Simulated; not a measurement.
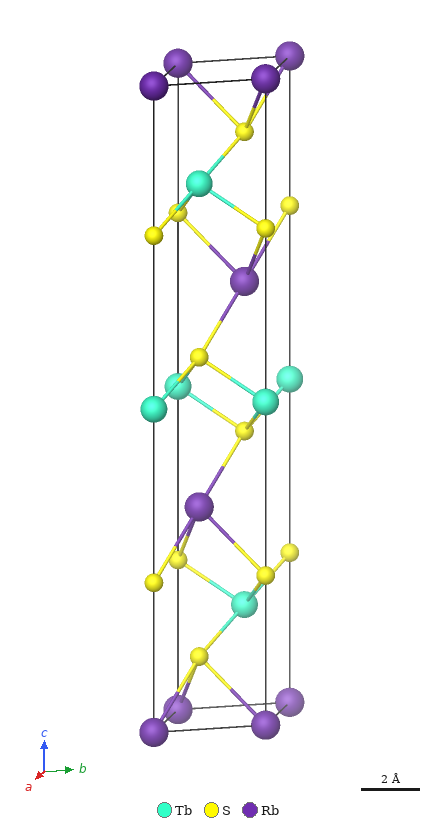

The crystal in a ball-and-stick representation, seen from a general direction. Lines trace the edges of the conventional unit cell.

A stick is drawn for Rb–S up to 4.22 Å, S–Tb up to 3.55 Å (cut-off distances).

What composition does the cell have?

Answer. RbTbS2. The cell holds 3 Rb, 3 Tb, 6 S, counting shared atoms by their share.

What lattice type does the structure have?

Answer. Rhombohedral (trigonal R) lattice; the crystal system is trigonal.

Which of the 230 space groups is it?

Answer. R-3m (No. 166), with Tb on 3b, S on 6c and Rb on 3a.

Which known structure type is this?

Answer. Α-NaFeO₂ type.

What kind of network do the bonds form?

Answer. With all bonds counted the structure is a three-dimensional framework. Leaving out the bonds to Rb, what remains is TbS2 layers parallel to (001).

Provenance: a measured structure from the Crystallography Open Database, scaled to 103.3 % of the listed volume; not relaxed. An electronic-structure calculation with the program was run on it.

Cost: the run behind this (8 atoms in its input) needed 6 min of wall time on one thread (processor not recorded). The command was `dft run input.yaml --threads 1 --pin off --max-ram 2560MiB --backend cpu --events-out ev --progress --plain --runs-dir out`. The program was a development build.
